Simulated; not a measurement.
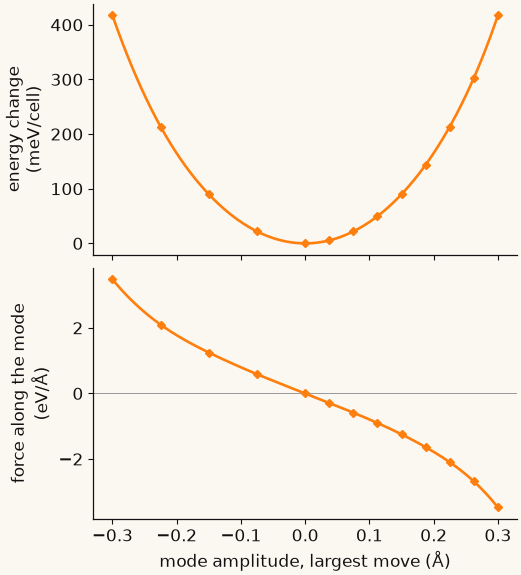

Method: a normal mode of the cell frozen into a crystal at growing amplitude, by plane-wave density functional theory with PAW datasets, free energies less that of the undisturbed cell; scalar-relativistic. Level: PBEsol, no spin polarisation.

| setting | value |
| --- | --- |
| wave cutoff | 420 eV |
| k mesh | 16×16×16 |
| occupations | Gaussian |
| smearing width | 0.15 eV |
| k shift | (0, 0, 0) (mesh steps) |
| start | relaxed |

The given structure:
```yaml
crystal:
  lattice:
    - [0.00000, 3.19715, 3.19715]
    - [3.19715, 0.00000, 3.19715]
    - [3.19715, 3.19715, 0.00000]
  atoms:
    - { symbol: Bi, position: [0.00000, 0.00000, 0.00000] }
    - { symbol: Te, position: [0.50000, 0.50000, 0.50000] }
```

Displacement pattern for amplitude 1 (x, y, z for each atom, in the order of the cell):
```json
{"atom": "Bi1", "x": "0.00", "y": "-0.61", "z": "0.00"}
{"atom": "Te2", "x": "0.00", "y": "1.00", "z": "0.00"}
```

Figure. Energy change and force along the mode against mode amplitude for BiTe, space group Fm-3m (No. 225).

The points at mode amplitude −0.225, −0.075, 0.15 and 0.3 follow from computed ones by symmetry.

The energy rises on both sides of the starting structure, which is therefore the lowest of these points. The energy change is 417.4 meV/cell at mode amplitude −0.3000 Å and 417.4 meV/cell at 0.3000 Å; the lowest computed point is at mode amplitude 0.0000 Å (0.0 meV/cell), in a single well. The force along the mode falls from 3.48 eV/Å at mode amplitude −0.3000 Å to −3.48 eV/Å at 0.3000 Å, and changes sign near 0.000 Å. The harmonic force constant k (E = k x²/2 near the start) is 7.67 eV/Å². The phonon wavenumber is 101 cm⁻¹.

Cost: 9 of the runs behind this (PBEsol single point; inputs of 2 atoms) took 4.4 to 15 s of wall time each (median 12 s), on 2 threads of Intel Xeon 6975P-C (Granite Rapids). Launch command: `dft run input.yaml --threads 2 --pin off --max-ram 5120MiB --backend cpu --events-out ev --progress --plain --runs-dir out`. The hosts were shared with other jobs. The program was a development build.
